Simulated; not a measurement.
ZnS$_{2}$

```
Zn S
1.0
     5.94903    0.00000    0.00000
     0.00000    5.94903    0.00000
     0.00000    0.00000    5.94903
Zn S
4 8
Direct
  0.50000 0.50000 0.00000
  0.50000 0.00000 0.50000
  0.00000 0.50000 0.50000
  0.00000 0.00000 0.00000
  0.10055 0.89945 0.39945
  0.89945 0.39945 0.10055
  0.39945 0.10055 0.89945
  0.60055 0.60055 0.60055
  0.89945 0.10055 0.60055
  0.10055 0.60055 0.89945
  0.60055 0.89945 0.10055
  0.39945 0.39945 0.39945
```

Space group Pa-3; a cell that goes back to a database of computed crystals (as listed there, or changed since), not necessarily the ambient phase.

All numbers below come from an electronic-structure code, DFT r2SCAN, scalar-relativistic, plane waves, PAW.

> What can the converged valence pseudo-density and electron localisation function tell about the bonding?

S–S (2.07 Å): ρ at the midpoint is about 1 e/Å³; the ELF peaks at about 0.80 between the atoms (localised, covalent bonding).
Zn–S (2.52 Å): ρ at the midpoint is about 0.37 e/Å³, with its minimum of 0.34 e/Å³ about 1.1 Å from Zn; the ELF peaks at about 0.95 in the valence shell of S, 0.8 Å from its nucleus, and is about 0.55 at the midpoint.

> Does the calculation give a band gap?

It is gapped, with a Kohn–Sham gap of 1.9 eV on the k-point mesh, an upper bound to the gap of this method.

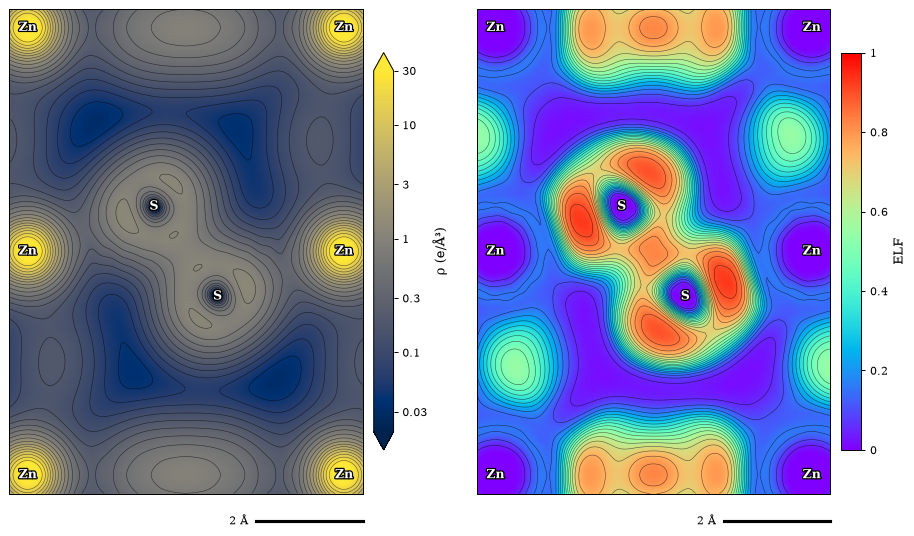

Computed valence pseudo-density and electron localisation function on the (110) plane of the conventional cell, in this order. Atoms just off the plane (S, 0.8 Å away) can leave unmarked features too.

The r2SCAN cell relaxation behind this (12 atoms in its input) needed 52 s (wall time) on 2 threads of Intel Xeon 6975P-C (Granite Rapids), with a peak memory of 1.1 GiB. Launch command: `dft run input.yaml --threads 2 --pin off --max-ram 5120MiB --backend cpu --events-out ev --progress --plain --runs-dir out`. The host was shared, and the program was a development build.
